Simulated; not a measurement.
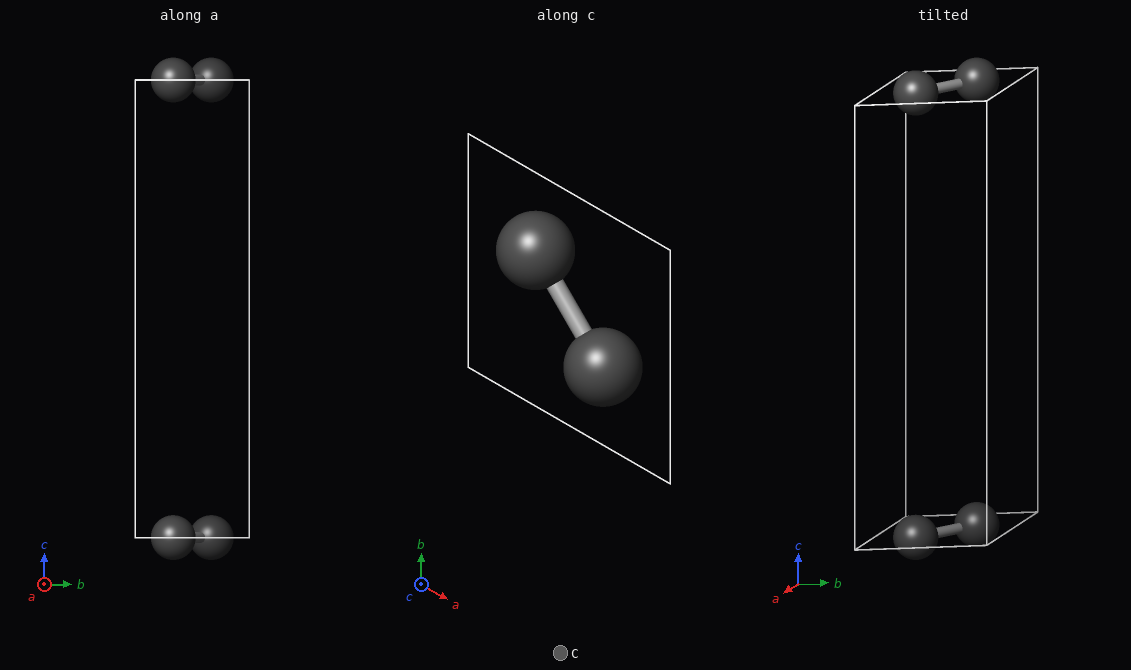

An orthographic ball-and-stick view of the structure, along the a axis, along the c axis and slightly off an axis. Lines trace the edges of the conventional unit cell.

The lattice constants are a = 2.459 Å, b = 2.459 Å, c = 8.523 Å, α = 90.00°, β = 90.00°, γ = 120.00°.

Pairs joined by sticks: C–C up to 1.76 Å (cut-off distances).

Determine the atoms per cell.

2 (carbon), counting shared atoms by their share.

What space-group symmetry does the structure have?

P6/mmm (No. 191), with C on 2c.

Describe the bonded network.

The contacts within bonding distance build C layers parallel to (001).

Starting structure: a structure based on an entry of the Materials Project. Earlier steps of the study, as a rule a relaxation of our own, may have changed the cell and positions, so they can lie some per cent off the listed ones. It was run through an electronic-structure code as a DFT input.

Run time: the PBEsol single point behind this (2 atoms in its input) took 10 s of wall time on 2 threads of Intel Xeon Platinum 8488C (Sapphire Rapids), with a peak memory of 0.59 GiB. The host was shared, and the program was a development build.
